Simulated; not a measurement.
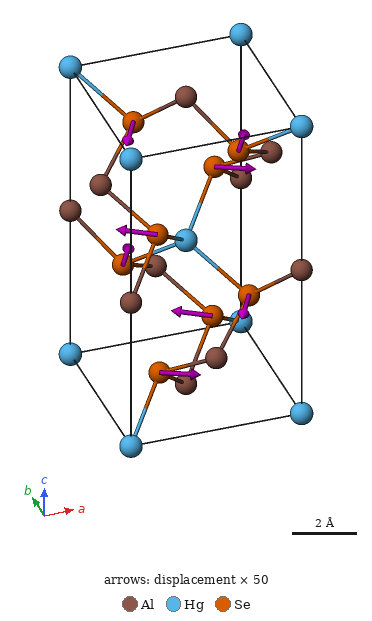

This is a relaxation of crystalline Al₂HgSe₄ (set up in I-4). The starting structure is drawn; purple arrows show the displacements (the part carried along by the change of the cell is left out), 50 times their true length.

A ball-and-stick model of the conventional cell (2 times the calculation's cell), seen from a free direction. Lengths and directions refer to the drawn axes.

The start goes back to a measured structure.

Theory: DFT, PAW plane waves, PBE. Settings: plane-wave cutoff 420 eV; k-point mesh 5 × 5 × 5; occupations fermi dirac; smearing width 0.1 eV; no spin polarisation; cell and atoms relaxed; at most 40 steps.

Which element moves most?

Answer. Selenium: up to 0.027 Å, against 0.000 Å for aluminium.

What happened in the run?

Answer. After 3 accepted moves (4 points after the start) the energy has fallen by 12.5 meV per atom. The largest force component goes from 0.21 to 0.0015 eV/Å. Pressure: 2.98 GPa at the start and 0.01 GPa at the end. At 1 point the geometry stayed and the basis and grid were re-selected for the new cell (energy shift of 0.2 meV per atom at most each time). The largest moves relative to the cell, 0.027 Å, are those of Se atoms. Al and Hg stay in place. Cell: a = b 5.735 → 5.864 Å (+2.3 %), c 10.791 → 10.929 Å (+1.3 %). Volume +5.9 %. Some distances before and after: Hg–Se 2.648 → 2.707 Å, Al–Se 2.387 → 2.427 Å. The space group stays I-4 (No. 82). Cost: 78 s on 2 threads of Arm Neoverse V2 (shared host), peak memory 0.54 GiB.
